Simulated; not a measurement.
# Single-point calculation, with input and output: AlAs

AlAs (P6₃/mmc, 4 atoms in the cell), set up with DFT, PBE, plane waves, PAW, Ueff = 4 eV on As f.

The structure derives from a Materials Project entry.

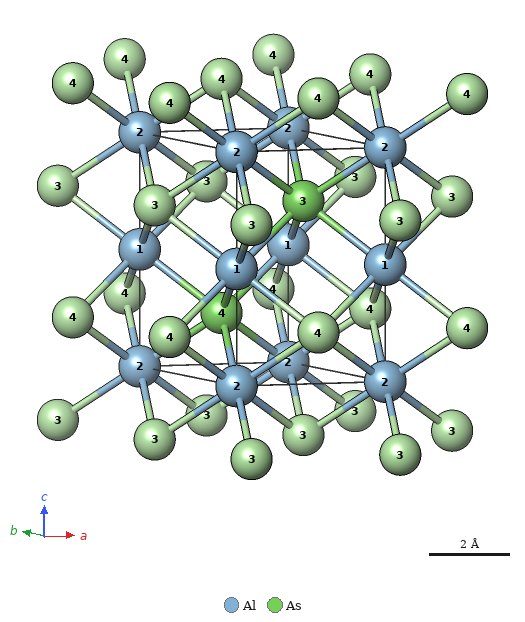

Fig. 1: The structure as given in the input (ball-and-stick view of the cell of the calculation, seen at an oblique angle; neighbours outside the cell are drawn fainter; atoms are numbered from 1 in the order of the input). Near neighbours in the crystal (not all of them lie inside the picture): Al has 6 As at 2.65 Å; As has 6 Al at 2.65 Å.

What the run reported

- outcome: refused by the program
- space group (tolerance 0.01 Å): P6₃/mmc (194)
- hardware: 1 thread of Intel Xeon (Granite Rapids), 176 GiB of memory available, shared host

This input holds a deliberate fault: a U on a shell that isn't there (`hamiltonian.hubbard`). The program refused the input: “inconsistent input (hamiltonian.hubbard.sites[].l, hamiltonian.hubbard.sites[].shell): the file of As doesn't list 4f, and it can't be added: PBE doesn't bind the shell 4f of the free atom, whose level lies at +1.10 eV …”

The input
```yaml
crystal:
  lattice:
    - [3.7909748148, 0.0, 0.0]
    - [-1.8954874074, 3.2830804947, 0.0]
    - [0.0, 0.0, 5.9649563787]
  atoms:
    - { symbol: Al, position: [0.0, 0.0, 0.5] }
    - { symbol: Al, position: [0.0, 0.0, 0.0] }
    - { symbol: As, position: [0.6666666667, 0.3333333333, 0.75] }
    - { symbol: As, position: [0.3333333333, 0.6666666667, 0.25] }
basis:
  ecutwfc: 420
kpoints:
  mp_grid: { grid: [12, 12, 8] }
hamiltonian:
  xc: pbe
  hubbard: { sites: [{ species: As, l: f, u_eff: 4.0 }] }
scf:
  occupations: { method: gaussian, width: 0.1 }
  max_iter: 80
output:
  forces: true
  eigenvalues: true
  stress: true
```

Run as:
```bash
dft run input.yaml --threads 1 --pin off --max-ram 2560MiB --backend cpu --events-out ev --progress --plain --runs-dir out
```

What the program printed
```
Error: inconsistent input (hamiltonian.hubbard.sites[].l, hamiltonian.hubbard.sites[].shell): the file of As doesn't list 4f, and it can't be added: PBE doesn't bind the shell 4f of the free atom, whose level lies at +1.10 eV. Type an atom or ion with it (hamiltonian.pseudopotentials.projection_atoms), take another file or name another shell
```

Cost: the run behind this (4 atoms in its input) lasted 0.1 s of wall time on one thread of Intel Xeon 6975P-C (Granite Rapids). The machine was shared, and the program was a development build.
